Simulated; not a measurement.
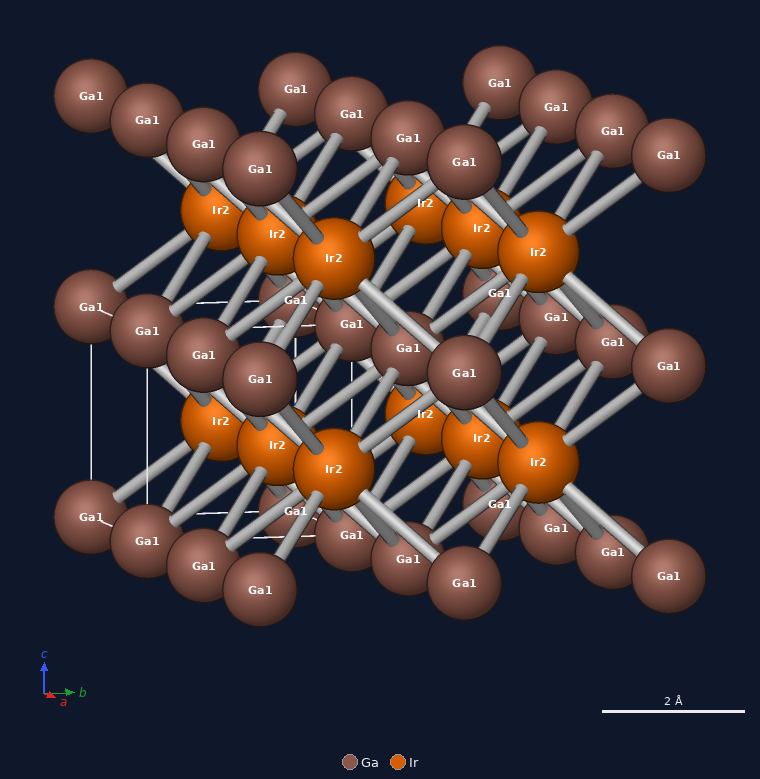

Fig. 1: The input geometry of run 1 (ball-and-stick view of the cell of the calculation, repeated 3 × 2 × 2, seen slightly off an axis; atoms are numbered from 1 in the order of the input).

## GaIr: a changed input and its effect

System: GaIr (Pm-3m, 2 atoms in the cell).
Method of run 1: DFT PBE, scalar-relativistic, plane waves, PAW, no spin polarisation.

The structure derives from an entry of the Crystallography Open Database. Text and figures count atoms from 1; the logs count them from 0 in places.

## Input, run 1
```yaml
crystal:
  lattice:
    - [3.004, 0.0, 0.0]
    - [0.0, 3.004, 0.0]
    - [0.0, 0.0, 3.004]
  atoms:
    - { symbol: Ga, position: [0.0, 0.0, 0.0] }
    - { symbol: Ir, position: [0.5, 0.5, 0.5] }
basis:
  ecutwfc: 420
kpoints:
  mp_grid: { grid: [14, 14, 14] }
hamiltonian:
  xc: pbe
scf:
  occupations: { method: gaussian, width: 0.1 }
output:
  forces: true
  stress: true
  eigenvalues: true
  populations: true
```

Hardware: 1 thread of an Arm (aarch64) CPU, shared host.

## Output, shortened to warnings, some set-up lines, iterations and results (run 1)
```
Basis set: ecut = 420 eV, 515 PW (Γ), exchange–correlation on 48×48×48 points (8 copies of the dense FFT grid, shifted against one another)
Symmetry: 48 space group operations
k-points: 120 of 2744
Initial density: superposition of atomic densities (neutral atoms: chi_scale 0, normalization atom), corrected by the library's trained network
[...]
SCF iter   1: F=—  HF=-15719.003466 eV  |F-HF|=—  |Δ(HF+E_count)|=         —  Δρ=5.03e-3  dr2=3.50e-3  ethr=1.77e-3  ⟨swp⟩=4.6  Hψ=9310  notcnv=0
SCF iter   2: F=—  HF=-15719.003581 eV  |F-HF|=—  |Δ(HF+E_count)|=   1.15e-4  Δρ=3.00e-3  dr2=1.67e-3  ethr=1.17e-5  ⟨swp⟩=2.0  Hψ=3598  notcnv=0
SCF iter   3: F=—  HF=-15719.003300 eV  |F-HF|=—  |Δ(HF+E_count)|=   2.81e-4  Δρ=4.19e-4  dr2=2.51e-5  ethr=5.57e-6  ⟨swp⟩=2.3  Hψ=2921  notcnv=0
SCF iter   4: F=—  HF=-15719.003299 eV  |F-HF|=—  |Δ(HF+E_count)|=   1.39e-6  Δρ=2.21e-4  dr2=7.07e-6  ethr=8.38e-8  ⟨swp⟩=2.0  Hψ=3626  notcnv=0
SCF iter   5: F=-15719.003291 eV  HF=-15719.003291 eV  |F-HF|=1.84e-8  |Δ(HF+E_count)|=   8.31e-6  Δρ=2.66e-5  dr2=7.93e-8  ethr=2.36e-8  ⟨swp⟩=2.0  Hψ=3327  notcnv=0
SCF iter   6: F=-15719.003291 eV  HF=-15719.003291 eV  |F-HF|=9.64e-11  |Δ(HF+E_count)|=   4.82e-8  Δρ=4.57e-6  dr2=2.58e-9  ethr=2.64e-10  ⟨swp⟩=2.9  Hψ=8423  notcnv=0
SCF 1 converged in 6 iterations: F = -15719.003291 eV  dr2 = 2.58e-9
SCF converged after 6 iterations
Free energy (F): -15719.003291 eV
Harris-Foulkes:  -15719.003291 eV  (|F-HF|=9.64e-11)
Internal energy: -15719.001153 eV  (E = F + TS)
E sigma→0 (E₀):  -15719.002222 eV
Entropy (-TS):   -0.002138 eV (-1.069 meV/atom)
Fermi energy:    21.181872 eV
--- Per-component energies (eV) ---
  E_band       = -58.587297
  E_kinetic    = 745.272238
  E_local      = -2596.580310  (includes V_loc(G=0)·N_el)
  E_nonlocal   = 499.704957
  E_hartree    = 1150.611019
  E_xc         = -339.020071
  E_vxc        = -360.876741  (∫ρ·V_xc dr)
  E_paw        = -11214.921029  (= ΣΔE_a)
  E_vpaw       = -647.332168  (= ΣTr[D̂ρ^β])
  E_aug_tail   = -0.000041  (compensation charges beyond the density's cutoff)
  E_ewald      = -3964.067916
  E_smearing   = -0.002138  (= −TS)
  E_closure    = -0.000000  (closes the sum)
  Σ components = -15719.003291   (vs F -15719.003291, Δ=0.00e0)
--- Forces (eV/Å), atoms counted from 1 ---
  atom   1  Ga    -0.00000000    -0.00000000     0.00000000
  atom   2  Ir     0.00000000    -0.00000000     0.00000000
  max |Σ_I F_I| component: 5.53e-29 eV/Å
--- Stress (GPa, compression-positive) ---
       12.863550       0.000000       0.000000
        0.000000      12.863550       0.000000
        0.000000       0.000000      12.863550
  P = ⅓ Tr σ = 12.8636 GPa (128.636 kbar)
--- Löwdin populations: 2 sites ---
  site symbol       q [e]
     0     Ga     13.3000
     1     Ir     16.5804
  spilling = 0.003987 (of n_electrons = 30.000000)
```

Run 2 used a changed input.

## The two runs side by side

```tsv
quantity	run 1	run 2
outcome	converged	converged
free energy per atom (eV)	−7859.5016	−7859.4992
energy per atom, smearing taken to zero (eV)	−7859.5011	−7859.4984
gap on the mesh (eV)	0.00	0.00
pressure (GPa)	12.86	13.07
largest force (eV/Å)	0.000	0.000
SCF iterations	6	6
irreducible k-points	120	20
plane waves at Γ	515	515
wall time (shared host)	6.4 s	1.4 s
```

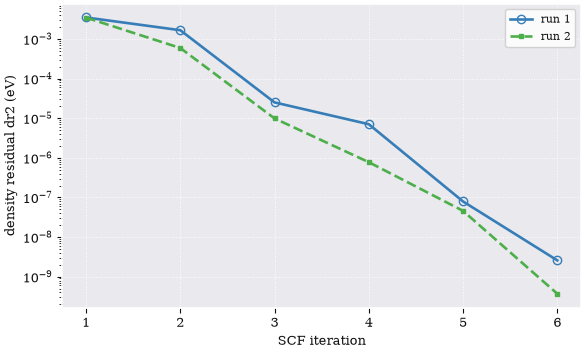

Fig. 2: Convergence of the two runs: density residual dr2 against the SCF iteration. Run 1 takes 6 iterations in all, and run 2 takes 6.

What was changed in the input?

The change (lines with − go, lines with + come):
```diff
-  mp_grid: { grid: [14, 14, 14] }
+  mp_grid: { grid: [6, 6, 6] }
-  populations: true
```

The free energy of run 2 is 2.4 meV per atom higher, which measures how much it depends on this numerical setting. The pressure goes from 12.86 to 13.07 GPa. The number of SCF iterations is the same. The irreducible k-points go from 120 to 20.

## Output, shortened to warnings, some set-up lines, iterations and results (run 2)
```
Basis set: ecut = 420 eV, 515 PW (Γ), exchange–correlation on 48×48×48 points (8 copies of the dense FFT grid, shifted against one another)
Symmetry: 48 space group operations
k-points: 20 of 216
Initial density: superposition of atomic densities (neutral atoms: chi_scale 0, normalization atom), corrected by the library's trained network
[...]
SCF iter   1: F=—  HF=-15718.998650 eV  |F-HF|=—  |Δ(HF+E_count)|=         —  Δρ=4.85e-3  dr2=3.47e-3  ethr=1.77e-3  ⟨swp⟩=4.5  Hψ=1559  notcnv=0
SCF iter   2: F=—  HF=-15718.998480 eV  |F-HF|=—  |Δ(HF+E_count)|=   1.70e-4  Δρ=2.29e-3  dr2=5.94e-4  ethr=1.16e-5  ⟨swp⟩=2.0  Hψ=606  notcnv=0
SCF iter   3: F=—  HF=-15718.998437 eV  |F-HF|=—  |Δ(HF+E_count)|=   4.31e-5  Δρ=2.23e-4  dr2=9.90e-6  ethr=1.98e-6  ⟨swp⟩=2.5  Hψ=601  notcnv=0
SCF iter   4: F=—  HF=-15718.998438 eV  |F-HF|=—  |Δ(HF+E_count)|=   7.52e-7  Δρ=8.31e-5  dr2=7.78e-7  ethr=3.30e-8  ⟨swp⟩=2.0  Hψ=609  notcnv=0
SCF iter   5: F=-15718.998438 eV  HF=-15718.998438 eV  |F-HF|=6.29e-8  |Δ(HF+E_count)|=   1.03e-7  Δρ=2.58e-5  dr2=4.59e-8  ethr=2.59e-9  ⟨swp⟩=2.0  Hψ=532  notcnv=0
SCF iter   6: F=-15718.998438 eV  HF=-15718.998438 eV  |F-HF|=4.13e-10  |Δ(HF+E_count)|=   6.92e-8  Δρ=2.19e-6  dr2=3.71e-10  ethr=1.53e-10  ⟨swp⟩=2.6  Hψ=1325  notcnv=0
SCF 1 converged in 6 iterations: F = -15718.998438 eV  dr2 = 3.71e-10
SCF converged after 6 iterations
Free energy (F): -15718.998438 eV
Harris-Foulkes:  -15718.998438 eV  (|F-HF|=4.13e-10)
Internal energy: -15718.995157 eV  (E = F + TS)
E sigma→0 (E₀):  -15718.996798 eV
Entropy (-TS):   -0.003280 eV (-1.640 meV/atom)
Fermi energy:    21.203889 eV
--- Per-component energies (eV) ---
  E_band       = -58.398296
  E_kinetic    = 745.419729
  E_local      = -2596.783967  (includes V_loc(G=0)·N_el)
  E_nonlocal   = 499.591759
  E_hartree    = 1150.672373
  E_xc         = -339.080440
  E_vxc        = -360.946094  (∫ρ·V_xc dr)
  E_paw        = -11214.746654  (= ΣΔE_a)
  E_vpaw       = -647.024826  (= ΣTr[D̂ρ^β])
  E_aug_tail   = -0.000041  (compensation charges beyond the density's cutoff)
  E_ewald      = -3964.067916
  E_smearing   = -0.003280  (= −TS)
  E_closure    = 0.000000  (closes the sum)
  Σ components = -15718.998438   (vs F -15718.998438, Δ=0.00e0)
--- Forces (eV/Å), atoms counted from 1 ---
  atom   1  Ga    -0.00000000     0.00000000     0.00000000
  atom   2  Ir    -0.00000000     0.00000000     0.00000000
  max |Σ_I F_I| component: 8.55e-30 eV/Å
--- Stress (GPa, compression-positive) ---
       13.070323       0.000000      -0.000000
       -0.000000      13.070323       0.000000
        0.000000       0.000000      13.070323
  P = ⅓ Tr σ = 13.0703 GPa (130.703 kbar)
```

For both runs: Spin–orbit coupling is left out, which matters for Ir. For run 1: The cell is under a pressure of 12.9 GPa at this level, so it is not at its equilibrium volume. For run 2: The cell is under a pressure of 13.1 GPa at this level, so it is not at its equilibrium volume.
